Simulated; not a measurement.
This input was run:

```
crystal:
  lattice:
    - [-1.8998053862, 1.8998053862, 4.8479185255]
    - [1.8998053862, -1.8998053862, 4.8479185255]
    - [1.8998053862, 1.8998053862, -4.8479185255]
  atoms:
    - { symbol: Ti, position: [0.0, 0.0, 0.0] }
    - { symbol: Ti, position: [0.75, 0.25, 0.5] }
    - { symbol: O, position: [0.2065089469, 0.2065089469, 0.0] }
    - { symbol: O, position: [0.9565089469, 0.4565089469, 0.5] }
    - { symbol: O, position: [0.5434910531, 0.0434910531, 0.5] }
    - { symbol: O, position: [0.7934910531, 0.7934910531, 0.0] }
basis:
  ecutwfc: 420
kpoints:
  mp_grid: { grid: [10, 10, 10] }
  band_path:
    path:
      - [[0.0, 0.0, 0.0], [0.0, 0.0, 0.5], [0.25, 0.25, 0.25], [0.0, 0.5, 0.0], [0.0, 0.0, 0.0], [0.5, 0.5, -0.5], [0.28839261, 0.71160739, -0.28839261]]
      - [[-0.28839261, 0.28839261, 0.28839261], [0.0, 0.0, 0.0]]
      - [[0.0, 0.0, 0.5], [-0.07678522, 0.07678522, 0.5]]
      - [[0.5, 0.5, -0.07678522], [0.5, 0.5, -0.5]]
    npoints: 14
hamiltonian:
  xc: pbe
scf:
  occupations: { method: gaussian, width: 0.02 }
  n_extra_bands: 15
output:
  forces: true
  stress: true
  eigenvalues: true
  populations: true
  dos: { projected: true, de: 0.02, nscf_kmesh: { grid: [15, 15, 15] } }
  bader: true
```

Command:
```bash
dft run input.yaml --threads 1 --pin off --max-ram 2560MiB --backend cpu --events-out ev --progress --plain --runs-dir out
```

What will the band structure look like? The path is Γ–X–P–N–Γ–M–S|S0–Γ|X–R|G–M.

The bands leave a gap. The gap along this path is 2.12 eV and indirect, from the valence-band top between Γ and X to the conduction-band bottom at Γ; the smallest direct gap is 2.43 eV, between Γ and M. The top valence band spans 0.8 eV and the lowest conduction band 1.3 eV. The direct gaps are 3.70 eV at P, 2.55 eV at M and 2.54 eV at Γ.

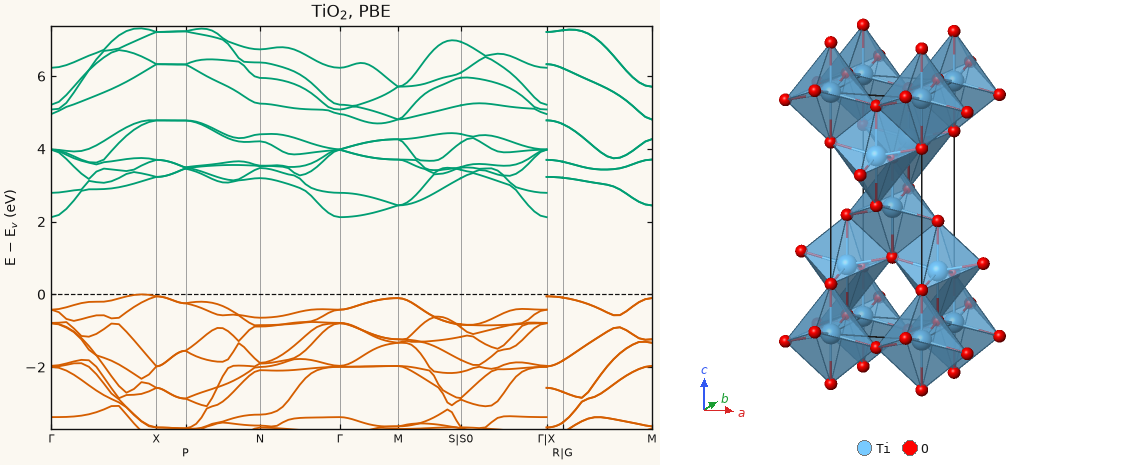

Band structure, beside the structure. Energies are counted from the top of the valence band.

Cost: a run of the PBE single point behind this (6 atoms in its input) took 3.2 min on one thread of Intel Xeon Platinum 8259CL (Skylake/Cascade Lake), with a peak memory of 0.72 GiB. The host was shared, and the program was a development build.
